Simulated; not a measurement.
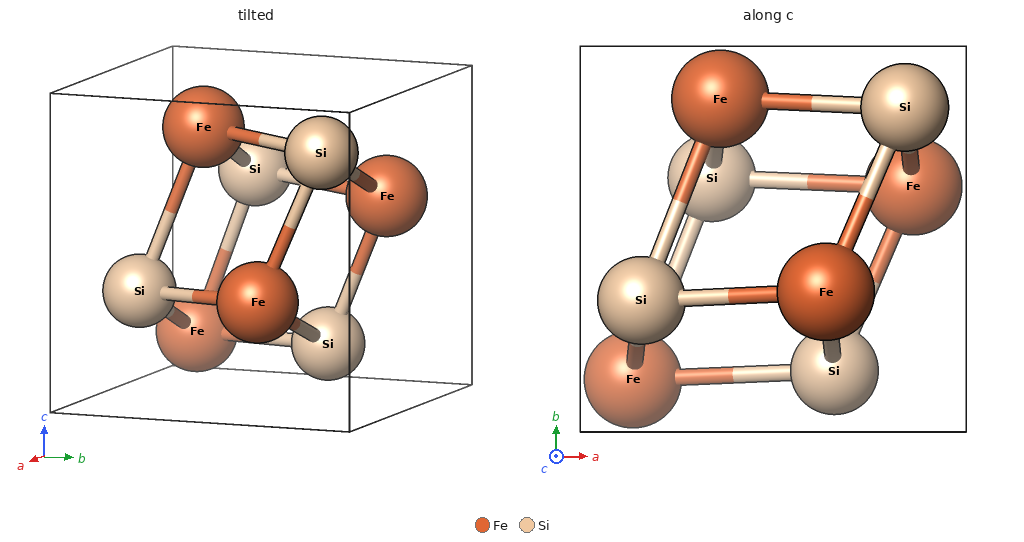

The image is a ball-and-stick drawing of a crystal, viewed slightly off an axis and along the c axis. Thin lines show the conventional unit cell, with boundary atoms drawn in all their periodic places.

FeSi, space group P2_13 (No. 198), a = 4.403 Å, b = 4.403 Å, c = 4.403 Å, α = 90.00°, β = 90.00°, γ = 90.00°. The model was built from a structure listed in the Materials Project. Earlier steps of the study may have refined or changed the cell and positions. It went into a calculation with the program.

This one geometry was computed with an electronic-structure code (DFT, plane waves, PAW) at four levels of theory: PBE, HSE06, r2SCAN and PBE0. It was relaxed beforehand with r2SCAN.

Q: Which level gives the highest pressure at this volume, and what does that say about its equilibrium volume?

A: Highest: PBE (7.3 GPa), which points to the largest equilibrium volume. Lowest, with the smallest volume: HSE06 (-4.0 GPa) and PBE0 (-4.3 GPa). Levels within 0.5 GPa of each other can't be told apart.

Q: How does the band gap change with the level of theory?

A: PBE: a gap of 0.18 eV, indirect, though the smallest direct gap is only 6 meV larger; r2SCAN: a gap of 0.34 eV, indirect; HSE06: a gap of 1.47 eV, indirect; PBE0: a gap of 2.20 eV, indirect.

Q: Collect the results in a table.

A:
| level | cutoff (eV) | k-mesh of the run's cell | gap (eV) | pressure (GPa) |
| --- | --- | --- | --- | --- |
| PBE | 420 | 6×6×6 | 0.18 | 7.3 |
| HSE06 | 420 | 4×4×4 | 1.47 | -4.0 |
| r2SCAN | 500 | 6×6×6 | 0.34 | 0.0 |
| PBE0 | 420 | 4×4×4 | 2.20 | -4.3 |

Gaps are taken on the k-mesh, the band path or extra points of each run.

Wall-clock times with 8 atoms in the input: PBE band structure, 6.5 s; r2SCAN single point, 8.1 s; HSE06 single point, 93 s; PBE0 single point, 94 s. They ran on 4 threads of Arm Neoverse V2. Launch command: `dft run input.yaml --threads 4 --pin off --max-ram 5529MiB --backend cpu --events-out ev --progress --plain --runs-dir out`. Each time covers all that its run computed. The hosts were shared with other jobs. The program was a development build.
